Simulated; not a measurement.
```
CELL_PARAMETERS angstrom
-1.49417 -2.58797 0.00000
1.49417 -2.58797 0.00000
0.00000 -1.72531 5.71770
ATOMIC_POSITIONS crystal
Al 0.23753 0.20929 0.42105
Al 0.65318 0.67864 0.91997
O 0.99044 0.01434 0.91557
O 0.59467 0.58670 0.25369
O 0.82416 0.81292 0.58071
```

Space group P1; a cell that goes back to a database of computed crystals (as listed there, or changed since), not necessarily the ambient phase; not relaxed (largest force 0.9 eV/Å).

These are results of an electronic-structure code, DFT LDA, scalar-relativistic, plane waves, PAW, not measurements.

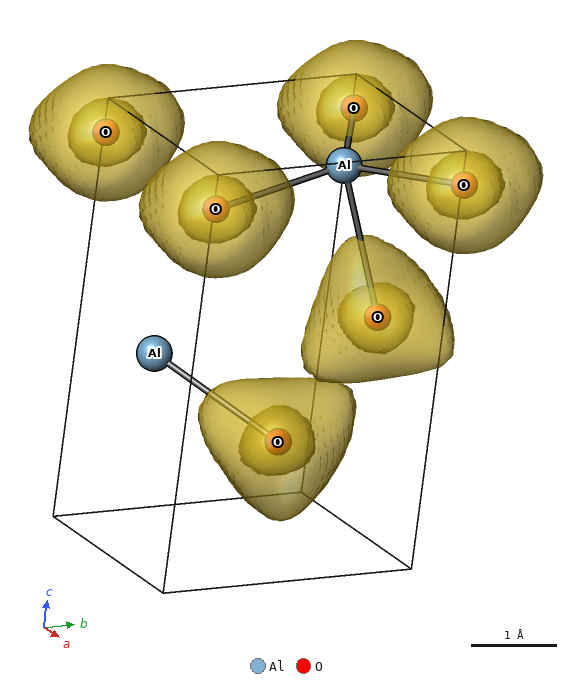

Al₂O₃. Isosurface of the ELF at 0.75 (yellow), seen slightly off an axis. Only the valence region is drawn (cores and ρ < 0.01 e/Å³ removed). Sticks mark near contacts.

> Where are the electrons localised?

At this value the surface marks out three regions on O in which the atom's valence shell and bonds are merged, counted in one cell of 5 atoms. Regions shared between cells count once. Along the contacts the grid gives the following. Al–O (1.72 Å): the ELF peaks at about 0.85 in the valence shell of O, 0.6 Å from its nucleus, and is about 0.80 at the midpoint. Al–O (1.88 Å): the ELF peaks at about 0.85 in the valence shell of O, 0.7 Å from its nucleus, and is about 0.80 at the midpoint.

Run time: the LDA single point behind this (5 atoms in its input) took 22 s of wall time on one thread of Intel Xeon 6975P-C (Granite Rapids), with a peak memory of 0.67 GiB. Launch command: `dft run input.yaml --threads 1 --pin off --max-ram 2048MiB --backend cpu --events-out ev --progress --plain --runs-dir out`. The host was shared, and the program was a development build.
